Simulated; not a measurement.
# Mg8HO8 (charge +1): geometry relaxation (part 2 of 2)

The same run, continued: Mg8HO8 (defect cell, 17 atoms in the cell, total charge +1); DFT PBE, scalar-relativistic, plane waves, PAW, PAW set soft_1, no spin polarisation; cutoff 420 eV, 3×3×3 k-mesh, Gaussian smearing of 0.02 eV. The structure derives from an entry of the Crystallography Open Database. It belongs to a series of runs on one base structure; here: end point B relaxed.

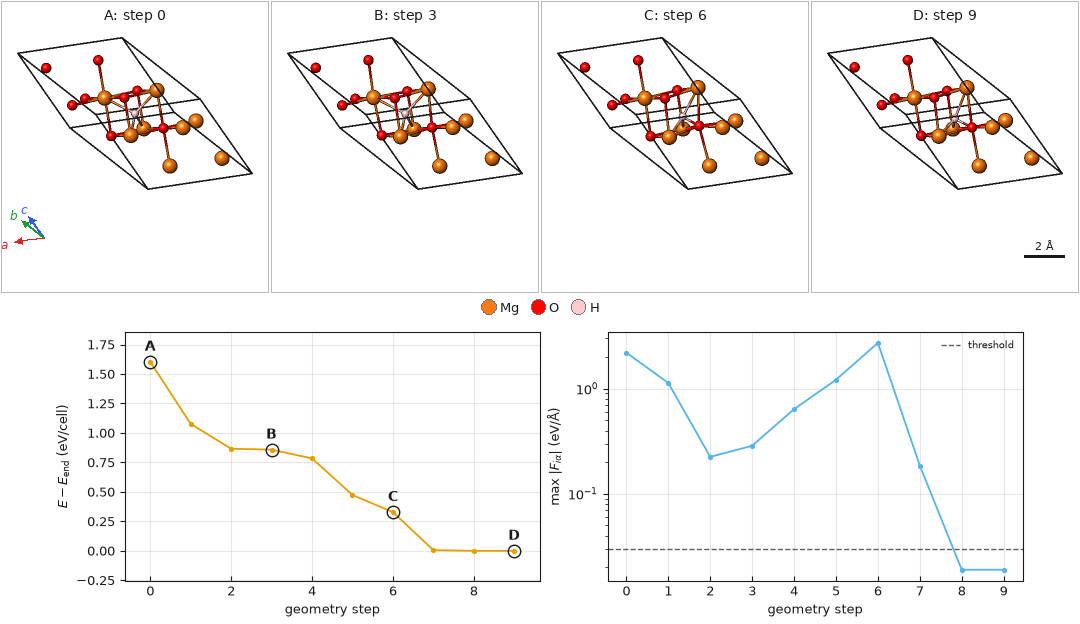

Fig. 1: Frames of the relaxation (ball-and-stick view of the cell of the calculation (origin shifted), seen at an oblique angle) above the curves, on which the letters mark them (the first geometry is step 0 here and step 1 in the log).

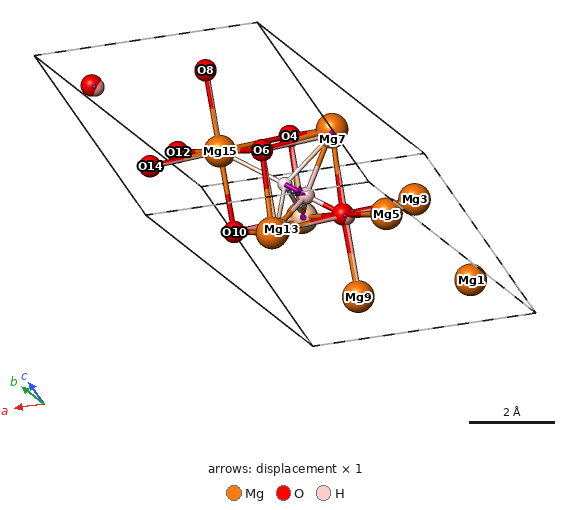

Fig. 2: Start (faint) and end (solid) with the displacements as pink arrows, at true length (ball-and-stick view of the cell of the calculation (origin shifted), seen at an oblique angle). The energy falls by 1.604 eV per cell of the calculation in 9 geometry steps. The largest force component goes from 2.2 to 0.019 eV/Å. The largest move is that of H17, 0.57 Å. Largest moves by element: H 0.57 Å, Mg 0.13 Å, O 0.09 Å. The lattice vectors keep their values. Among the contacts that change: O2–H17 1.636 → 0.986 Å, Mg15–H17 1.740 → 2.322 Å, O2–Mg11 1.948 → 2.035 Å, Mg11–O16 1.949 → 1.870 Å. New near contacts form: O2–H17 (1.64 → 0.99 Å). Near contacts open: Mg15–H17 (1.74 → 2.32 Å). Among the angles that change: Mg7–H17–Mg11 110.1° → 119.6°, Mg7–O6–Mg13 90.0° → 97.6°, Mg11–O8–Mg13 90.0° → 83.2°. (Atoms are counted from 1 in the order of the input.)

```
SCF converged after 3 iterations
Free energy (F): -19973.782440 eV
Harris-Foulkes:  -19973.782440 eV  (|F-HF|=3.49e-8)
Internal energy: -19973.782440 eV  (E = F + TS)
E sigma→0 (E₀):  -19973.782440 eV
Fermi energy:    14.384595 eV
--- Per-component energies (eV) ---
  E_band       = -1915.161028
  E_kinetic    = 2014.178563
  E_local      = -12341.417068  (includes V_loc(G=0)·N_el)
  E_nonlocal   = 1979.325976
  E_hartree    = 4079.043801
  E_xc         = -824.632978
  E_vxc        = -1058.006249  (∫ρ·V_xc dr)
  E_paw        = -3701.211922  (= ΣΔE_a)
  E_vpaw       = -667.330362  (= ΣTr[D̂ρ^β])
  E_aug_tail   = 0.002546  (compensation charges beyond the density's cutoff)
  E_ewald      = -11179.071358
  E_smearing   = -0.000000  (= −TS)
  E_closure    = -0.000000  (closes the sum)
  E_deformation_potential = 23.341355  (in the stress; not in F)
  Σ components = -19973.782440   (vs F -19973.782440, Δ=0.00e0)
--- Forces (eV/Å), atoms counted from 1 ---
  atom   1  Mg    -0.00600631    -0.00590855    -0.00596336
  atom   2  O     -0.00477383    -0.00448347    -0.00494865
  atom   3  Mg     0.00248082     0.00261142    -0.00642626
  atom   4  O     -0.00116783    -0.00146467     0.00228726
  atom   5  Mg     0.00284078    -0.00623006     0.00286048
  atom   6  O     -0.00085181     0.00162027    -0.00080980
  atom   7  Mg    -0.00277339    -0.00338387    -0.00373443
  atom   8  O      0.00276308     0.00032430    -0.00029783
  atom   9  Mg    -0.00639543     0.00268348     0.00252006
  atom  10  O      0.00230488    -0.00146069    -0.00112148
  atom  11  Mg    -0.00308979    -0.00318695    -0.00315080
  atom  12  O      0.00019119     0.00251823     0.00013624
  atom  13  Mg    -0.00370063    -0.00348839    -0.00272169
  atom  14  O     -0.00025910     0.00025722     0.00279134
  atom  15  Mg    -0.00060135    -0.00081575    -0.00062570
  atom  16  O      0.00149078     0.00142187     0.00149384
  atom  17  H      0.01752323     0.01895820     0.01768688
  max |Σ_I F_I| component: 2.74e-5 eV/Å
--- Relaxed structure (10 steps of the walk, 10 accepted, 0 SCFs on fresh bases) ---
  F+E_penalty+E_count = -19973.78244043 eV   max|allowed force component| = 1.896e-2 eV/Å
  atoms:
    - { symbol: Mg, position: [0.0009926944137630563, 0.0015808057816852417, 0.0009013930541243405] }
    - { symbol: O, position: [0.25592594953394293, 0.25653673509058644, 0.2558325252925387] }
    - { symbol: Mg, position: [0.0008700057973096949, 0.0014627693733674481, 0.5050577312356351] }
    - { symbol: O, position: [0.2513375813035147, 0.2519330047078453, 0.7485451260251916] }
    - { symbol: Mg, position: [0.000863791547231485, 0.5057498372445793, 0.000772296946198181] }
    - { symbol: O, position: [0.25134540122556365, 0.7492057496459026, 0.2512555932274718] }
    - { symbol: Mg, position: [-0.021482619923232943, 0.5173101537758072, 0.5166259522695151] }
    - { symbol: O, position: [0.25321465655139597, 0.7514605010987823, 0.750763789945036] }
    - { symbol: Mg, position: [0.5051477415593795, 0.001463023844436806, 0.0007778170209762902] }
    - { symbol: O, position: [0.7486386428587097, 0.2519314865743955, 0.2512469636881385] }
    - { symbol: Mg, position: [0.5167040303269087, -0.02086257679354006, 0.5166109584583013] }
    - { symbol: O, position: [0.7508647552879228, 0.2538015329275629, 0.7507730008072374] }
    - { symbol: Mg, position: [0.5167167195834396, 0.5173063856517134, -0.021569210983012566] }
    - { symbol: O, position: [0.7508551479619536, 0.7514602485761614, 0.2531223448613793] }
    - { symbol: Mg, position: [0.5009838630894943, 0.5015671586648918, 0.500892132424594] }
    - { symbol: O, position: [0.756346336170925, 0.7569528255839367, 0.756256667523797] }
    - { symbol: H, position: [0.3289385427117789, 0.32962469825188645, 0.32885984820287867] }
```

### Trajectory as extended XYZ (Å, eV, eV/Å), 6 of the 10 frames kept, from step=1 to step=10
```
17
Lattice="0.0000 3.8970 3.8970 3.8970 0.0000 3.8970 3.8970 3.8970 0.0000" Properties=species:S:1:pos:R:3:forces:R:3 step=1 energy=-19972.17831
Mg    0.0000    0.0000    0.0000   -0.6848  -0.7550  -0.6747
O     1.9485    1.9485    1.9485    0.7412   0.7033   0.7469
Mg    1.9485    1.9485    0.0000    0.7645   0.6943  -0.8238
O     3.8970    3.8970    1.9485   -0.5155  -0.5419   0.4948
Mg    1.9485    0.0000    1.9485    0.6786  -0.8182   0.6886
O     3.8970    1.9485    3.8970   -0.6616   0.5981  -0.6566
Mg    3.8970    1.9485    1.9485    2.1624  -1.9263  -2.0640
O     5.8455    3.8970    3.8970   -0.0058   0.0153   0.0092
Mg    0.0000    1.9485    1.9485   -0.8231   0.6835   0.7638
O     1.9485    3.8970    3.8970    0.5078  -0.5603  -0.5291
Mg    1.9485    3.8970    1.9485   -1.7341   1.9510  -1.7502
O     3.8970    5.8455    3.8970    0.0139  -0.0051   0.0131
Mg    1.9485    1.9485    3.8970   -2.0981  -1.9762   2.1978
O     3.8970    3.8970    5.8455    0.0094   0.0147  -0.0059
Mg    3.8970    3.8970    3.8970    1.6205   1.7243   1.6054
O     5.8455    5.8455    5.8455   -0.0124  -0.0078  -0.0132
H     2.9041    2.8642    2.9101    0.0370   0.2064  -0.0022
17
Lattice="0.0000 3.8970 3.8970 3.8970 0.0000 3.8970 3.8970 3.8970 0.0000" Properties=species:S:1:pos:R:3:forces:R:3 step=3 energy=-19972.91597
Mg   -0.0099   -0.0085   -0.0101    0.0348   0.0231   0.0358
O     1.9911    1.9872    1.9917    0.1112   0.1179   0.1101
Mg    1.9545    1.9560   -0.0047   -0.0175  -0.0304  -0.0003
O     3.8714    3.8681    1.9716    0.0584   0.0702  -0.0492
Mg    1.9579   -0.0065    1.9577   -0.0336   0.0031  -0.0325
O     3.8596    1.9789    3.8602   -0.0094   0.0276  -0.0109
Mg    3.9578    1.8975    1.8921   -0.0062   0.0377   0.0268
O     5.8483    3.8890    3.8923    0.0218  -0.0247  -0.0228
Mg   -0.0050    1.9564    1.9548    0.0000  -0.0317  -0.0178
O     1.9725    3.8666    3.8705   -0.0425   0.0648   0.0514
Mg    1.9037    3.9512    1.9031    0.0594  -0.0304   0.0591
O     3.8873    5.8499    3.8878   -0.0285   0.0260  -0.0283
Mg    1.8911    1.8959    3.9588    0.0236   0.0343  -0.0028
O     3.8925    3.8897    5.8481   -0.0222  -0.0240   0.0213
Mg    3.9375    3.9419    3.9369   -0.0783  -0.0696  -0.0785
O     5.8565    5.8536    5.8570    0.0321   0.0307   0.0323
H     2.9012    2.8611    2.9065   -0.1030  -0.2246  -0.0938
17
Lattice="0.0000 3.8970 3.8970 3.8970 0.0000 3.8970 3.8970 3.8970 0.0000" Properties=species:S:1:pos:R:3:forces:R:3 step=5 energy=-19972.99827
Mg   -0.0068   -0.0014   -0.0074   -0.0462  -0.0349  -0.0508
O     2.0162    2.0111    2.0169    0.2749   0.2303   0.2813
Mg    1.9527    1.9581    0.0015    0.0215   0.0342  -0.0915
O     3.8844    3.8818    1.9592    0.1024   0.1187  -0.0693
Mg    1.9582    0.0020    1.9577    0.0481  -0.1017   0.0434
O     3.8541    1.9836    3.8547    0.0526  -0.0438   0.0545
Mg    3.9718    1.9010    1.8881    0.2719  -0.0133  -0.0995
O     5.8483    3.8872    3.8922   -0.1041   0.1223   0.1150
Mg    0.0014    1.9588    1.9528   -0.0931   0.0405   0.0231
O     1.9617    3.8786    3.8817   -0.0763   0.1235   0.1083
Mg    1.9141    3.9583    1.9130    0.0021   0.2149  -0.0014
O     3.8818    5.8539    3.8825    0.1158  -0.0941   0.1148
Mg    1.8863    1.8980    3.9737   -0.1002  -0.0172   0.2751
O     3.8927    3.8884    5.8478    0.1155   0.1217  -0.1048
Mg    3.9218    3.9330    3.9207   -0.0190   0.0301  -0.0212
O     5.8674    5.8633    5.8681   -0.1015  -0.0923  -0.1027
H     2.8619    2.7727    2.8709   -0.4643  -0.6388  -0.4743
17
Lattice="0.0000 3.8970 3.8970 3.8970 0.0000 3.8970 3.8970 3.8970 0.0000" Properties=species:S:1:pos:R:3:forces:R:3 step=6 energy=-19973.30896
Mg   -0.0029    0.0062   -0.0037   -0.1494   0.0237  -0.1730
O     2.0574    2.0500    2.0581    0.3766   0.1668   0.4022
Mg    1.9524    1.9616    0.0070   -0.0405   0.1276  -0.1227
O     3.9052    3.9044    1.9410    0.0484   0.0921   0.0512
Mg    1.9600    0.0096    1.9592    0.1696  -0.1370   0.1459
O     3.8486    1.9888    3.8490    0.2551  -0.2281   0.2613
Mg    3.9966    1.9069    1.8825    0.5234  -0.0091  -0.0869
O     5.8460    3.8880    3.8953   -0.1844   0.2299   0.2204
Mg    0.0070    1.9625    1.9524   -0.1258   0.1546  -0.0371
O     1.9452    3.8994    3.9007    0.0096   0.1278   0.0874
Mg    1.9290    3.9728    1.9273   -0.0345   0.4307  -0.0321
O     3.8785    5.8558    3.8795    0.2065  -0.1549   0.2056
Mg    1.8797    1.9023    3.9995   -0.0832  -0.0017   0.5269
O     3.8960    3.8897    5.8454    0.2215   0.2299  -0.1862
Mg    3.8992    3.9195    3.8977    0.0936   0.1087   0.0967
O     5.8793    5.8734    5.8802   -0.1451  -0.1365  -0.1460
H     2.7909    2.6373    2.8031   -1.1409  -1.0236  -1.2132
17
Lattice="0.0000 3.8970 3.8970 3.8970 0.0000 3.8970 3.8970 3.8970 0.0000" Properties=species:S:1:pos:R:3:forces:R:3 step=8 energy=-19973.77671
Mg    0.0160    0.0147    0.0163   -0.1147  -0.1142  -0.1143
O     1.9915    1.9893    1.9919    0.1858   0.1776   0.1857
Mg    1.9729    1.9717    0.0022    0.0325   0.0301   0.0956
O     3.8998    3.8975    1.9642   -0.0017  -0.0026   0.0020
Mg    1.9737    0.0001    1.9740    0.0306   0.0903   0.0314
O     3.8980    1.9628    3.8984   -0.0020   0.0024  -0.0021
Mg    4.0230    1.9323    1.9334    0.1570  -0.1059  -0.1062
O     5.8572    3.9125    3.9152    0.0034   0.0258   0.0231
Mg    0.0018    1.9718    1.9732    0.0954   0.0291   0.0325
O     1.9638    3.8974    3.9001    0.0030  -0.0022  -0.0019
Mg    1.9353    4.0189    1.9357   -0.1045   0.1447  -0.1045
O     3.9137    5.8561    3.9141    0.0286  -0.0003   0.0285
Mg    1.9330    1.9322    4.0234   -0.1062  -0.1054   0.1571
O     3.9148    3.9126    5.8576    0.0229   0.0256   0.0037
Mg    3.9108    3.9098    3.9111   -0.0198  -0.0260  -0.0200
O     5.8944    5.8919    5.8948   -0.0547  -0.0556  -0.0552
H     2.5682    2.5569    2.5686   -0.1553  -0.1130  -0.1551
17
Lattice="0.0000 3.8970 3.8970 3.8970 0.0000 3.8970 3.8970 3.8970 0.0000" Properties=species:S:1:pos:R:3:forces:R:3 step=10 energy=-19973.78244
Mg    0.0097    0.0074    0.0100   -0.0060  -0.0059  -0.0060
O     1.9967    1.9943    1.9971   -0.0048  -0.0045  -0.0049
Mg    1.9739    1.9716    0.0091    0.0025   0.0026  -0.0064
O     3.8989    3.8965    1.9612   -0.0012  -0.0015   0.0023
Mg    1.9739    0.0064    1.9743    0.0028  -0.0062   0.0029
O     3.8988    1.9586    3.8991   -0.0009   0.0016  -0.0008
Mg    4.0292    1.9296    1.9322   -0.0028  -0.0034  -0.0037
O     5.8542    3.9125    3.9152    0.0028   0.0003  -0.0003
Mg    0.0087    1.9716    1.9743   -0.0064   0.0027   0.0025
O     1.9609    3.8966    3.8992    0.0023  -0.0015  -0.0011
Mg    1.9319    4.0268    1.9323   -0.0031  -0.0032  -0.0032
O     3.9148    5.8519    3.9152    0.0002   0.0025   0.0001
Mg    1.9319    1.9296    4.0296   -0.0037  -0.0035  -0.0027
O     3.9149    3.9125    5.8545   -0.0003   0.0003   0.0028
Mg    3.9066    3.9043    3.9069   -0.0006  -0.0008  -0.0006
O     5.8970    5.8946    5.8973    0.0015   0.0014   0.0015
H     2.5661    2.5634    2.5664    0.0175   0.0190   0.0177
```

This output came from the following input.

### Input
```yaml
crystal:
  lattice:
    - [0.0, 3.897, 3.897]
    - [3.897, 0.0, 3.897]
    - [3.897, 3.897, 0.0]
  atoms:
    - { symbol: Mg, position: [0.0, 0.0, 0.0] }
    - { symbol: O, position: [0.25, 0.25, 0.25] }
    - { symbol: Mg, position: [0.0, 0.0, 0.5] }
    - { symbol: O, position: [0.25, 0.25, 0.75] }
    - { symbol: Mg, position: [0.0, 0.5, 0.0] }
    - { symbol: O, position: [0.25, 0.75, 0.25] }
    - { symbol: Mg, position: [0.0, 0.5, 0.5] }
    - { symbol: O, position: [0.25, 0.75, 0.75] }
    - { symbol: Mg, position: [0.5, 0.0, 0.0] }
    - { symbol: O, position: [0.75, 0.25, 0.25] }
    - { symbol: Mg, position: [0.5, 0.0, 0.5] }
    - { symbol: O, position: [0.75, 0.25, 0.75] }
    - { symbol: Mg, position: [0.5, 0.5, 0.0] }
    - { symbol: O, position: [0.75, 0.75, 0.25] }
    - { symbol: Mg, position: [0.5, 0.5, 0.5] }
    - { symbol: O, position: [0.75, 0.75, 0.75] }
    - { symbol: H, position: [0.36826324, 0.37848434, 0.36672493] }
total_charge: 1
basis:
  ecutwfc: 420.0
kpoints:
  mp_grid: { grid: [3, 3, 3] }
hamiltonian:
  xc: pbe
  pseudopotentials: { kind: paw, paw: { folder: soft_1 } }
scf:
  occupations: { method: gaussian, width: 0.02 }
  lower_state_search: "off"
relax:
  f_tol: 0.03
  max_steps: 60
  adjacent_minimum: "off"
```

Command:
```bash
dft run input.yaml --threads 2 --pin off --max-ram 5120MiB --backend cpu --events-out ev --progress --plain --runs-dir out
```

### Key numbers

- outcome: converged
- electrons treated: 128
- free energy: −19973.7824 eV
- Fermi energy: 14.385 eV
- final volume: 118.36 Å³
- largest force (length of the vector) at the end: 0.031 eV/Å
- hardware: 2 threads of Arm Neoverse V2, 24 GiB of memory available, shared host
- wall time: 44 s (CPU time 85 s)
- peak memory: 0.44 GiB

### Remarks

The cell is charged and computed with a neutralising background, so its energy and pressure depend on the cell and aren't those of a real crystal.
